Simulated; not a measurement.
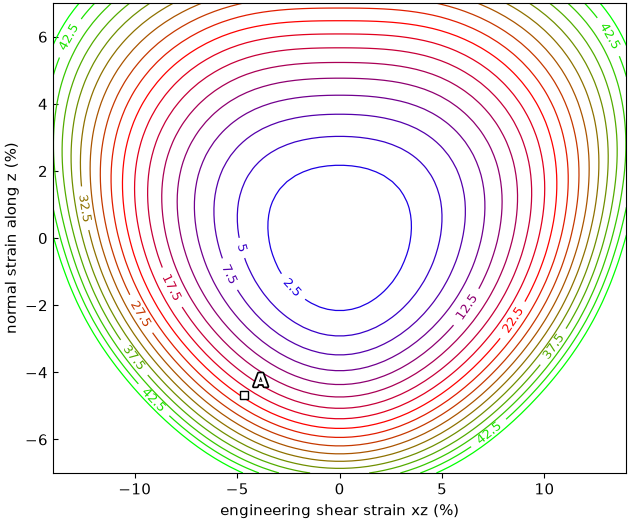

Al (Fm-3m, No. 225; 1 atom in the cell). 
- The energy is mapped over two homogeneous strains (x, y and z along the cube axes).
- The first coordinate is: engineering shear strain xz; the second: normal strain along z.
- Nothing is relaxed (symmetry fixes all fractional coordinates).
- The grid has 7 × 7 points; 28 points were computed and 21 follow by symmetry.
- Points are written as (first, second).
- Energies are in meV/atom, from the lowest grid point.
- Theory: DFT PBE+D3(BJ), scalar-relativistic, plane waves, PAW. Settings: cutoff 420 eV, k-mesh 20×20×20, gaussian smearing 0.15 eV, no spin polarisation.

Drawn: contour lines labelled in meV/atom (none above 45), the point A. Between grid points the surface is interpolated.

Question: Is A at rest? If not, where is it pushed?

Answer: A, at (−4.7 %, −4.67 %), is not a stationary point. The computed force is 2.9 meV/atom for each 1 % towards larger values of engineering shear strain xz and 7.7 meV/atom for each 1 % towards larger values of normal strain along z.

PAW datasets: the set soft_1.

Run time: the run behind this took 11 min on one thread of Arm Neoverse N1. Command: `dft run input.yaml --threads 1 --pin off --max-ram 2048MiB --backend cpu --events-out ev --progress --plain --runs-dir out`. The host was shared, and the program was a development build.
